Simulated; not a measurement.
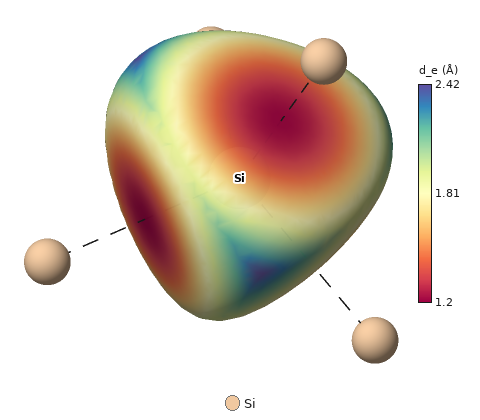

Hirshfeld surface computed for one Si atom in Si in space group P6_3/mmc, coloured by d_e. Dashed lines lead to the closest neighbours outside.

The surface is where the fragment's share of the procrystal density (the sum of the densities of spherically averaged neutral Hartree-Fock atoms) equals one half. d_i and d_e are the distances from the surface to the nearest nucleus inside and outside.

The cell is taken from coordinates from a relaxation with DFT PBE, scalar-relativistic, plane waves, PAW.

```
Si
1.0
     3.85128    0.00000    0.00000
    -1.92564    3.33531    0.00000
     0.00000    0.00000    6.36502
Si
4
Direct
  0.33333 0.66667 0.06293
  0.66667 0.33333 0.56293
  0.33333 0.66667 0.43707
  0.66667 0.33333 0.93707
```

### What is the shortest distance from the fragment to an atom outside it?

Si–Si, 2.36 Å.

### How is the surface shared among contacts (nearest atom inside ··· nearest atom outside)?

Si···Si 100 %. The surface faces 4 neighbours with more than 2 % of its area each: 4 Si.

### Give the size and shape of the surface.

It encloses about 13.4 Å³, has an area of about 29 Å² and a globularity of 0.94 (1 for a sphere).

Cost: a run of the PBE cell relaxation behind this (4 atoms in its input) needed 12 s on one thread of Intel Xeon 6975P-C (Granite Rapids), with a peak memory of 0.4 GiB. The command was `dft run input.yaml --threads 1 --pin off --max-ram 2560MiB --backend cpu --events-out ev --progress --plain --runs-dir out`. The host was shared, so the time is rough. The program was a development build.
